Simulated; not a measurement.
Consider PdSe6Br2.

Space group P-1; not relaxed (largest force 0.4 eV/Å). The cell comes from a database of computed structures, not from a measurement.

```
Pd Se Br
1.0
     5.18318    0.00000    0.00000
     0.59076    7.75360    0.00000
     1.42794    3.33984    7.41498
Pd Se Br
1 6 2
Direct
  0.00000 0.00000 0.00000
  0.03254 0.52420 0.75068
  0.96746 0.47580 0.24932
  0.15007 0.74846 0.26340
  0.14945 0.23393 0.48313
  0.85055 0.76607 0.51687
  0.84993 0.25154 0.73660
  0.33671 0.87875 0.82262
  0.66329 0.12125 0.17738
```

Level of theory: DFT r2SCAN, scalar-relativistic, plane waves, PAW.

Q: What makes up the frontier states of this crystal?

A: It is gapped, with a Kohn–Sham gap of 1.3 eV on the k-point mesh.
- The top of the valence band: Se 4p (60 %), Br 4p (25 %) and Pd 4d (15 %) by Löwdin projection on a minimal orbital set; in space Se about 60 %, Br about 25 % and Pd about 15 %.
- The bottom of the conduction band: Se 4p (50 %), Pd 4d (25 %) and Br 4p (20 %) by Löwdin projection on a minimal orbital set; in space Se about 50 %, Pd about 30 % and Br about 20 %.

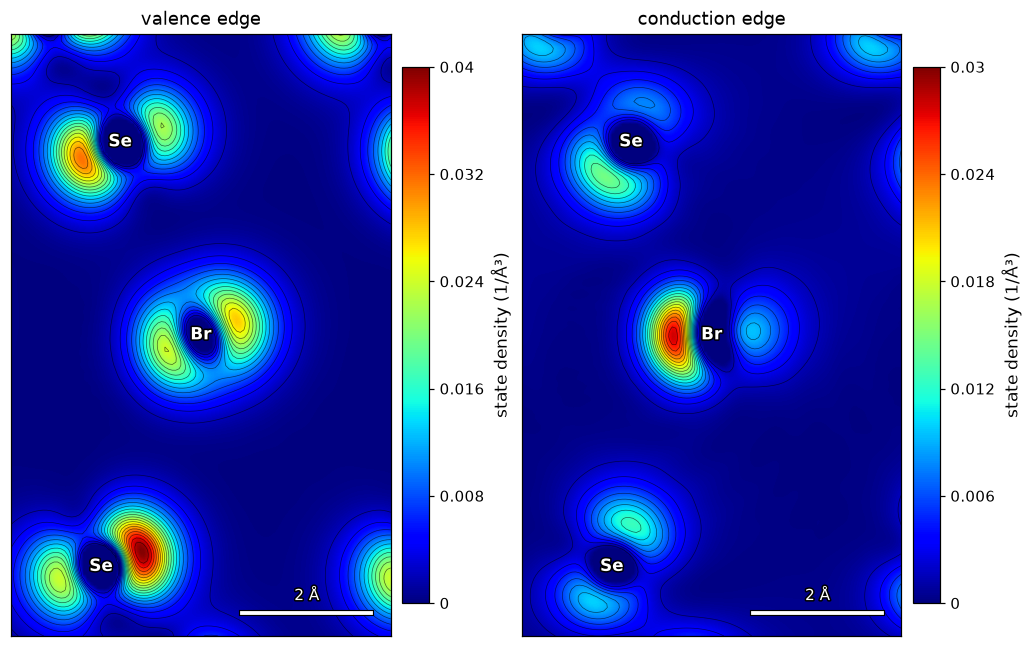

Computed densities of these states (windows −0.6 to 0.0 eV and +1.3 to +1.9 eV about the valence-band maximum) on the (011) plane of the conventional cell.

Core electrons are frozen (PAW), so the fields are smoothed inside the atomic spheres.

Cost of the run: 42 s on 2 threads of AMD EPYC 9R45 96-Core Processor (Zen 5) (shared host), peak memory 1.9 GiB.
